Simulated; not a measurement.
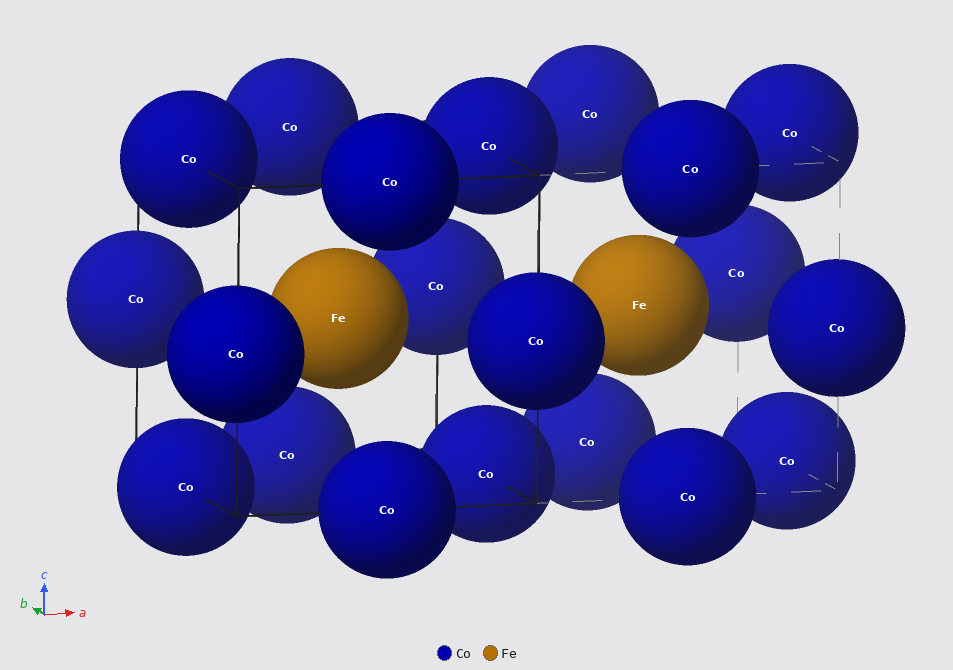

We look at a spheres-only model of the crystal slightly off an axis. The structure is repeated 2×1×1 times; solid lines mark one unit cell. Cell: a = 3.301 Å, b = 3.775 Å, c = 3.536 Å, α = 91.79°, β = 90.03°, γ = 90.71°.

- The material is FeCo3.
- Space group: P1, with no symmetry beyond the lattice.
- It is a distorted form of a primitive cubic structure, space group Pm-3m (No. 221) within 0.60 Å: Cu₃Au (L1₂) type.
- The cell has 4 atoms, namely 1 Fe, 3 Co.

Origin of the cell: a structure listed in the Materials Project. The cell was then strained or its atoms displaced on purpose. It was set up as input for a calculation with the program.

Run time: the r2SCAN single point behind this was stopped at its time limit after 2.9 min of wall time on 2 threads of AMD EPYC 9R45 (Zen 5). Shared host; development build.
